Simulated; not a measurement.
## A series of single points on Ni

System: Ni (R-3m, 1 atom in the cell).
Method: DFT, LDA, all-electron PAW with datasets made for the crystal, scalar-relativistic, spin-polarised.

The 6 runs differ only in the geometry, by a strain of the cell at fixed fractional positions. Against run 4, the strain is εxx = −0.01 η, εxy = η, εxz = η, εyy = −0.01 η, εyz = η and εzz = −0.01 η. The structure derives from an entry of the Crystallography Open Database.

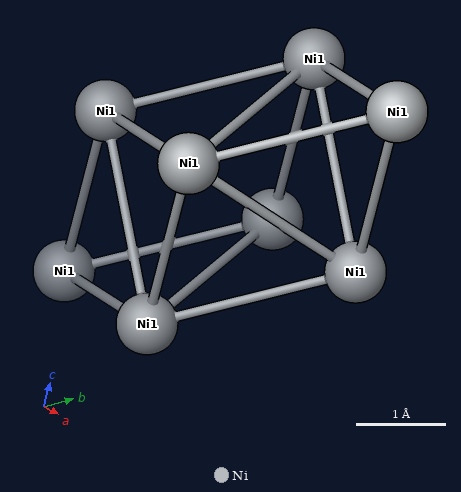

Figure 1. The structure of run 4 (ball-and-stick view of the reduced cell, seen slightly off an axis; atoms are numbered from 1 in the order of the input).

**Input of run 4**
```yaml
crystal:
  lattice:
    - [0.0176795, 1.77678975, 1.77678975]
    - [1.77678975, 0.0176795, 1.77678975]
    - [1.77678975, 1.77678975, 0.0176795]
  atoms:
    - { symbol: Ni, position: [0.0, 0.0, 0.0], spin: 1.5 }
magnetization:
  spin_polarized: true
kpoints:
  mp_grid: { grid: [20, 20, 20] }
scf:
  occupations: { method: fermi_dirac, width: 0.05 }
hamiltonian:
  xc: lda
  pseudopotentials: { kind: all_electron, datasets: crystal }
output:
  forces: true
  stress: true
  eigenvalues: true
  efg: { contact_densities: true }
```

Command:
```bash
dft run input.yaml --threads 1 --pin off --max-ram 3072MiB --backend cpu --events-out ev --progress --plain --runs-dir out
```

Lattice vectors (Å) and fractional positions of run 4:
```
   0.017680    1.776790    1.776790
   1.776790    0.017680    1.776790
   1.776790    1.776790    0.017680
Ni  0.000000  0.000000  0.000000
```

Run 5 differs from it as follows:
```diff
-    - [0.0176795, 1.77678975, 1.77678975]
-    - [1.77678975, 0.0176795, 1.77678975]
-    - [1.77678975, 1.77678975, 0.0176795]
+    - [0.035359, 1.7856295, 1.7856295]
+    - [1.7856295, 0.035359, 1.7856295]
+    - [1.7856295, 1.7856295, 0.035359]
```

**Results, with one run withheld**

| run | strain parameter η (%) | free energy per atom, from the lowest run given (meV) | pressure (GPa) |
| --- | --- | --- | --- |
| 1 | −1.9901 | 8.53 | −18.98 |
| 2 | −1.4926 | 3.20 | −19.29 |
| 3 | −0.9951 | 0.01 | −19.47 |
| 4 | 0.0000 | 0.00 | −19.47 |
| 5 | 0.4975 | ? | ? |
| 6 | 0.9951 | 8.44 | −18.98 |

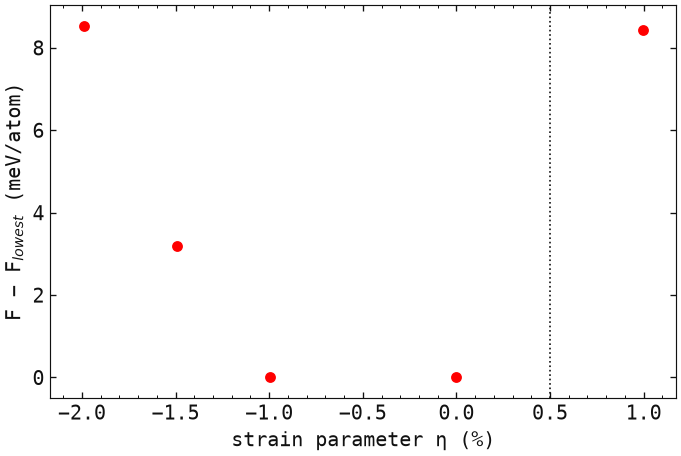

Figure 2. Free energy per atom of the runs given; the dotted line marks run 5.

What should run 5 give?

A cubic polynomial in the coordinate, fitted to the 5 runs given, misses them by under 0.01 meV per atom. With x = η + 0.6965, it reads F = −0.88473 − 1.711 x + 4.2889 x² − 0.011071 x³ (meV per atom). At run 5 it gives 3.17 meV per atom, and the run itself gives 3.17. The fit has its minimum at η = −0.4969 %.

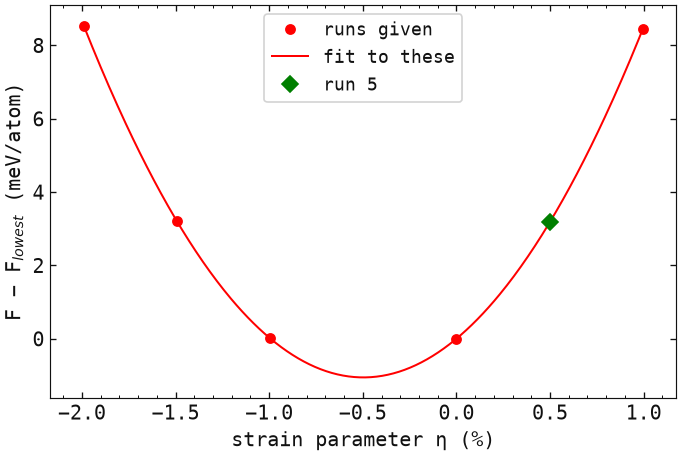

Figure 3. The fit and the withheld run.

**Output, shortened to warnings, some set-up lines, iterations and results (run 5)**
```
Basis set: ecut = 320 eV, 145 PW (Γ)
Symmetry: 12 space group operations
k-points: 781 of 8000
Initial density: read from a saved state, or passed on in memory by an earlier SCF of this step, an earlier step, the calling program or the single point that the run made first
[...]
SCF iter   1: F=—  HF=-41316.626385 eV  |F-HF|=—  |Δ(HF+E_count)|=         —  Δρ=1.33e-2 (↑1.33e-2 ↓8.57e-3)  dr2=1.05e-2  dr2_m=7.63e-4  M=0.620 μB ∫|m|=0.689 μB  β_m=0.30  …
SCF iter   2: F=—  HF=-41316.575401 eV  |F-HF|=—  |Δ(HF+E_count)|=   5.10e-2  Δρ=1.82e-2 (↑1.81e-2 ↓1.82e-2)  dr2=7.76e-2  dr2_m=2.53e-4  M=0.640 μB ∫|m|=0.707 μB  β_m=0.33  …
SCF iter   3: F=—  HF=-41316.559258 eV  |F-HF|=—  |Δ(HF+E_count)|=   1.61e-2  Δρ=6.45e-3 (↑6.45e-3 ↓4.11e-3)  dr2=2.52e-3  dr2_m=1.77e-4  M=0.626 μB ∫|m|=0.695 μB  β_m=0.37  …
SCF iter   4: F=—  HF=-41316.553866 eV  |F-HF|=—  |Δ(HF+E_count)|=   5.39e-3  Δρ=1.51e-3 (↑1.51e-3 ↓1.15e-3)  dr2=2.11e-4  dr2_m=2.45e-5  M=0.627 μB ∫|m|=0.696 μB  β_m=0.37  …
SCF iter   5: F=—  HF=-41316.554039 eV  |F-HF|=—  |Δ(HF+E_count)|=   1.73e-4  Δρ=1.01e-3 (↑1.01e-3 ↓7.24e-4)  dr2=7.85e-5  dr2_m=1.12e-5  M=0.627 μB ∫|m|=0.696 μB  β_m=0.69  …
SCF iter   6: F=—  HF=-41316.554173 eV  |F-HF|=—  |Δ(HF+E_count)|=   1.34e-4  Δρ=6.66e-5 (↑6.66e-5 ↓2.15e-5)  dr2=6.32e-7  dr2_m=7.69e-8  M=0.626 μB ∫|m|=0.695 μB  β_m=0.69  …
SCF iter   7: F=—  HF=-41316.554173 eV  |F-HF|=—  |Δ(HF+E_count)|=   2.07e-7  Δρ=2.68e-5 (↑2.68e-5 ↓7.73e-6)  dr2=4.86e-8  dr2_m=2.60e-8  M=0.626 μB ∫|m|=0.695 μB  β_m=0.84  …
SCF iter   8: F=—  HF=-41316.554173 eV  |F-HF|=—  |Δ(HF+E_count)|=   3.03e-9  Δρ=1.24e-5 (↑2.61e-6 ↓1.24e-5)  dr2=1.57e-8  dr2_m=2.79e-9  M=0.626 μB ∫|m|=0.695 μB  β_m=0.80  …
SCF iter   9: F=-41316.554173 eV  HF=-41316.554173 eV  |F-HF|=8.76e-9  |Δ(HF+E_count)|=   4.57e-9  Δρ=5.69e-6 (↑1.98e-6 ↓5.69e-6)  dr2=4.69e-9  dr2_m=3.74e-10  M=0.626 μB …
SCF 1 converged in 9 iterations: F = -41316.554177 eV  dr2 = 4.69e-9
  Residual-converged pass: ⟨swp⟩=2.0  Hψ=30535  notcnv=0  max |occ|·‖R‖ = 3.7e-6 eV (tolerance 3.7e-6 eV)  dr2=4.72e-9  dr2_m=3.72e-10  dr2_onsite=1.06e-8  max |Δocc| = 1.0e-11
SCF converged after 9 iterations
Magnetization: 0.6262 μB (9.3131 up, 8.6869 down)
Absolute magnetization: 0.6946 μB (∫|ρ↑−ρ↓|)
Spin contamination: -0.0452 ħ² per cell (⟨S²⟩ above its minimum at these occupations)
Per-site moments (μB) at R_I (Å): [(0.6564211751338745, 1.0210432150551345)]
Free energy (F): -41316.554177 eV
Harris-Foulkes:  -41316.554177 eV  (|F-HF|=8.76e-9)
Internal energy: -41316.539149 eV  (E = F + TS)
E sigma→0 (E₀):  -41316.546663 eV
Entropy (-TS):   -0.015028 eV (-15.028 meV/atom)
Past the cutoff: the bands carry plane waves up to 1.75 times it, of which those up to 1.5 times it add -0.000669 eV an atom, each by itself; the spheres take 0.000416 eV an atom off the energy for waves past 1.75 times it
By the cutoff:   a pressure is off by up to 0.011 GPa (1.2 times the spheres' own share and the shells' term, over an atom's volume, and 0.004 GPa: a bound that held against runs at twice the plane waves)
Past the cutoffs: a stress includes -0.0020 GPa for waves and charges beyond them, in addition to the slope of what the spheres take
In the spheres:  the bands' charges fall short by 9.3e-7 e at most (sound up to 1e-3)
Fermi energy:    17.484749 eV
--- Per-component energies (eV) ---
  E_band       = -291.630522
  E_kinetic    = 125.432260
  E_local      = -1802.628871  (includes V_loc(G=0)·N_el)
  E_nonlocal   = -903.815942
  E_hartree    = 962.378358
  E_xc         = -39.473989
  E_vxc        = -51.537713  (∫ρ·V_xc dr)
  E_paw        = -42620.275396  (= ΣΔE_a)
  E_vpaw       = -5570.367060  (= ΣTr[D̂ρ^β])
  E_ewald      = -3024.689941
  E_smearing   = -0.015028  (= −TS)
  E_closure    = 5986.534371  (closes the sum)
  Σ components = -41316.554177   (vs F -41316.554177, Δ=0.00e0)
  The terms above E_closure are by the made datasets' own strengths, without shells solved beside the bands.
--- Forces (eV/Å), atoms counted from 1 ---
  atom   1  Ni    -0.00000000    -0.00000000    -0.00000000
  max |Σ_I F_I| component: 1.64e-32 eV/Å
--- Stress (GPa, compression-positive) ---
      -19.284238      -2.256150      -2.256150
       -2.256150     -19.284238      -2.256150
       -2.256150      -2.256150     -19.284238
  P = ⅓ Tr σ = -19.2842 GPa (-192.842 kbar)
--- PAW observables at the nuclei: V_zz in 10²¹ V/m², potentials from the cell's mean, atoms counted from 1 ---
  atom   1  Ni V_zz =    -0.224691   η = 0.0000   by run symmetry: allowed
            electrostatic potential = -3572.230530 V   contact ρ = 129768.564841 e/Å³   contact ρ_s (e/Å³): all electrons -1.265350, valence +1.275342
```

Warnings of the run: some printed levels are not accurate.

Timing: 6 timed runs behind this needed 92 s to 1.7 min of wall time each (median 1.7 min), on one thread of Arm Neoverse V1. The hosts were shared, so the times are rough. The program was a development build.
